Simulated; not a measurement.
WO$_{3}$

Input file:

```
crystal:
  lattice:
    - [3.6654533693, 0.0, 0.0]
    - [0.0, 3.6654533693, 0.0]
    - [0.0, 0.0, 3.8175019679]
  atoms:
    - { symbol: W, position: [0.0, 0.0, 0.0] }
    - { symbol: O, position: [0.0, 0.0, 0.5] }
    - { symbol: O, position: [0.0, 0.5, 0.0] }
    - { symbol: O, position: [0.5, 0.0, 0.0] }
kpoints:
  mp_grid: { grid: [4, 4, 4] }
  band_path:
    path: [[0.0, 0.0, 0.0], [0.0, 0.5, 0.0], [0.5, 0.5, 0.0], [0.5, 0.5, 0.5]]
    npoints: 1
hamiltonian:
  xc: hse06
scf:
  occupations: { method: fixed }
  n_extra_bands: 5
output:
  forces: true
  stress: true
  eigenvalues: true
  write_density: true
  write_potential: true
  elf: true
  volumetric_format: npy
```

Command:

```sh
dft run input.yaml --threads 4 --pin off --max-ram 4608MiB --backend cpu --events-out ev --progress --plain --runs-dir out
```

Below, planes, directions and counts refer to the conventional cell (a = 3.67 Å, b = 3.67 Å, c = 3.82 Å, α = 90.00°, β = 90.00°, γ = 90.00°).

Space group P4/mmm; a structure from a database of computed crystals, not necessarily the ambient phase; started from the database structure prototype, which need not be the ambient phase; changed on purpose from its base cell (epitaxial xy strain -3.5%); computed pressure about 17 GPa in this cell.

The calculation used an electronic-structure code, DFT, HSE06, plane waves, PAW.

The density is the valence pseudo-density of a PAW calculation; it isn't the true density close to the nuclei.

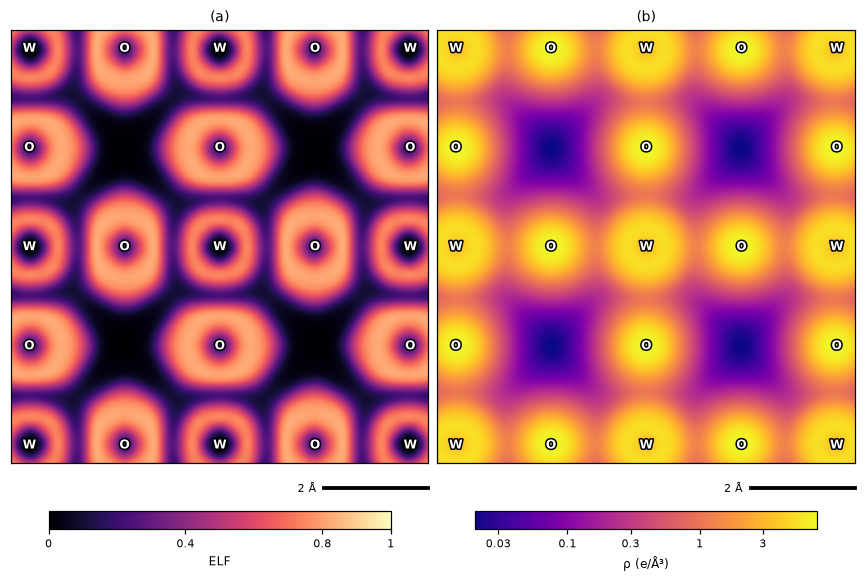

Figure 1. (a) electron localisation function; (b) valence electron density on the (010) plane of the conventional cell.

> Interpret the plot.

The plane passes through W and O nuclei.
W–O (1.83 Å): ρ is about 1.3 e/Å³ halfway; the ELF peaks at about 0.85 in the valence shell of O, 0.5 Å from its nucleus, and drops to about 0.25 between the two atoms.
W–O (1.91 Å): ρ is about 1.1 e/Å³ halfway; the ELF peaks at about 0.80 in the valence shell of O, 0.6 Å from its nucleus, and drops to about 0.25 between the two atoms.
Between the atoms the lowest density in this plane is 0.02 e/Å³.
The features right at W lie inside the PAW spheres, where the map follows smoothed inner orbitals and isn't to be read closely.

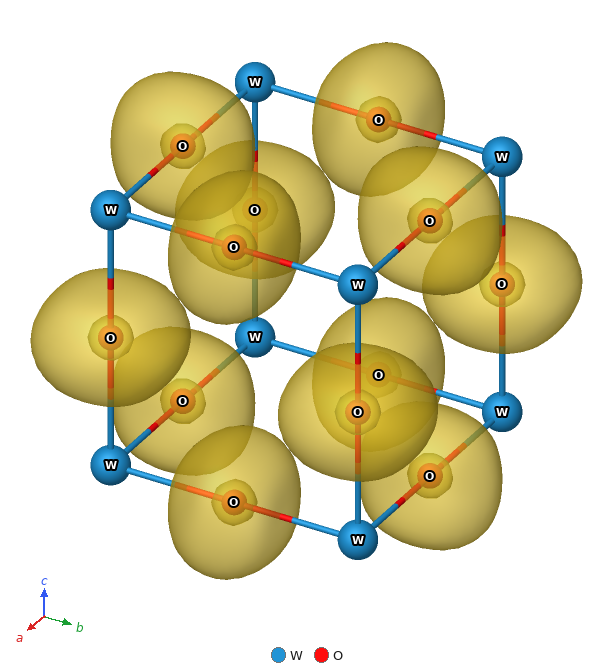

Figure 2. Isosurface of the electron localisation function at 0.6 (yellow), seen at an oblique angle. Only the valence region is drawn (cores and ρ < 0.01 e/Å³ removed). Sticks mark near contacts.

> Where are the electrons localised?

At this value the surface marks out three regions wrapped around O (the valence shell of each), counted in one cell of 4 atoms. Any copies at cell faces, edges or corners count once.

> Metal or insulator at this level of theory?

It is gapped, with a Kohn–Sham gap of 1.7 eV on the k-point mesh (the band edges may lie off the mesh, which would make the gap smaller).

A run of the HSE06 single point behind this (4 atoms in its input) took 17 s (wall time) on 4 threads of Intel Xeon Platinum 8259CL (Skylake/Cascade Lake), with a peak memory of 0.92 GiB. The host was shared, and the program was a development build.
